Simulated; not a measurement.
LiPd$_{7}$

Space group Fm-3m; spin-polarised. Net moment 2.4 μB in the 8-atom cell of the calculation; other magnetic orders weren't tried. r2SCAN tends to overestimate the moments of metals. The cell comes from a database of computed structures, not from a measurement.

Input

```
crystal:
  lattice:
    - [0.0, 3.88571957, 3.88571957]
    - [3.88571957, 0.0, 3.88571957]
    - [3.88571957, 3.88571957, 0.0]
  atoms:
    - { symbol: Li, position: [0.0, 0.0, 0.0] }
    - { symbol: Pd, position: [0.5, 0.5, 0.5], spin: -1.0 }
    - { symbol: Pd, position: [0.0, 0.0, 0.5], spin: -1.0 }
    - { symbol: Pd, position: [0.5, 0.0, 0.5], spin: -1.0 }
    - { symbol: Pd, position: [0.0, 0.5, 0.5], spin: -1.0 }
    - { symbol: Pd, position: [0.5, 0.5, 0.0], spin: -1.0 }
    - { symbol: Pd, position: [0.0, 0.5, 0.0], spin: -1.0 }
    - { symbol: Pd, position: [0.5, 0.0, 0.0], spin: -1.0 }
magnetization:
  spin_polarized: true
basis:
  ecutwfc: 500
  fft_grid_basis: typed
kpoints:
  mp_grid: { grid: [8, 8, 8] }
hamiltonian:
  xc: r2scan
  pseudopotentials: { kind: paw }
scf:
  occupations: { method: gaussian, width: 0.05 }
output:
  forces: true
  stress: true
  eigenvalues: true
  bader: true
  write_density: true
  volumetric_format: npy
  populations: true
  elf: true
```

Run with:

```sh
dft run input.yaml --threads 2 --pin off --max-ram 4096MiB --backend cpu --events-out ev --progress --plain --runs-dir out
```

The picture shows the conventional cell (a = 7.77 Å, b = 7.77 Å, c = 7.77 Å, α = 90.00°, β = 90.00°, γ = 90.00°).

All numbers below come from DFT r2SCAN, scalar-relativistic, plane waves, PAW.

Q: What will a map of ρ − Σ ρ(atoms) show?

A: Li–Pd (2.75 Å): Δρ is +0.03 e/Å³ at the midpoint. Pd–Pd (2.75 Å): Δρ is +0.05 e/Å³ at the midpoint. Over the whole cell, outside the masked cores, the largest gain, 0.06 e/Å³, lies 1.6 Å from a palladium nucleus, and the largest loss lies at the edge of the masked core of Pd. The rearranged charge, half the integral of |Δρ|, is about 0.33 e an atom.

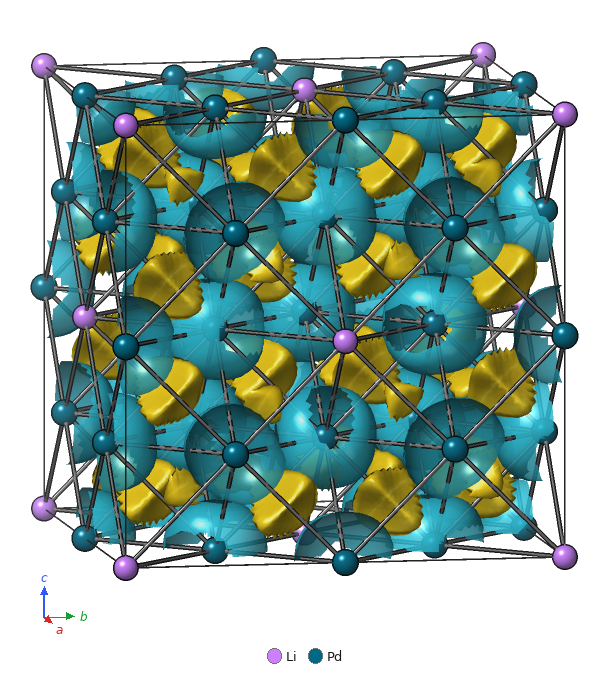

Computed deformation density: yellow surfaces at +0.05 and cyan ones at −0.05 e/Å³, in the conventional cell seen slightly off an axis (the regions close to the nuclei are left out).

Cores are masked to 0.8 Å (Li) and 0.9 Å (Pd).

In a PAW calculation such maps are meaningful between the atoms, not at the nuclei.

The run behind this (8 atoms in its input) took 2.5 min of wall time on 2 threads of Arm Neoverse N1, with a peak memory of 1.1 GiB. The host was shared with other jobs. The program was a development build.
